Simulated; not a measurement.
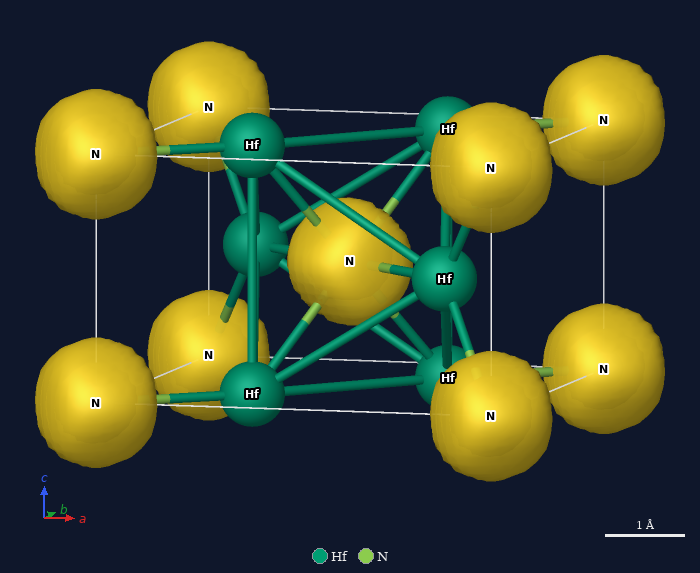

The picture shows: Hf$_{2}$N. Isosurface of the electron localisation function at 0.75 (yellow), seen slightly off an axis. Core shells and regions of very low density are left out. Sticks mark near contacts.

Space group Pnnm; a cell that goes back to a database of computed crystals (as listed there, or changed since), not necessarily the ambient phase; PAW files of the earlier set (soft_1).

The calculation used DFT LDA, scalar-relativistic, plane waves, PAW.

Core electrons are frozen (PAW), and the valence fields are smoothed inside the atomic spheres.

```
Hf N
1.0
     5.25216    0.00000    0.00000
     0.00000    5.25216    0.00000
     0.00000    0.00000    3.20058
Hf N
4 2
Cartesian
  1.6646 1.4384 0.0000
  3.5875 3.8138 0.0000
  4.2907 1.1877 1.6003
  0.9615 4.0644 1.6003
  0.0000 0.0000 0.0000
  2.6261 2.6261 1.6003
```

Q: Identify the bonds, lone pairs and shells in this picture.

A: The ELF exceeds this value in two regions wrapped around N (the valence shell of each), counted in one cell of 6 atoms. Any copies at cell faces, edges or corners count once.

Values along some short contacts:
Hf–N (2.20 Å): the ELF peaks at about 0.80 in the valence shell of N, 0.7 Å from its nucleus, and drops to about 0.15 between the two atoms: no localised pair shows between them. Hf–Hf (3.06 Å): the ELF is about 0.10 at the midpoint: no localised pair shows between them.

The LDA single point behind this (6 atoms in its input) took 55 s (wall time) on 4 threads of Arm Neoverse N1, with a peak memory of 1.2 GiB. Launch command: `dft run input.yaml --threads 4 --pin off --max-ram 8192MiB --backend cpu --events-out ev --progress --plain --runs-dir out`. The host was shared, and the program was a development build.
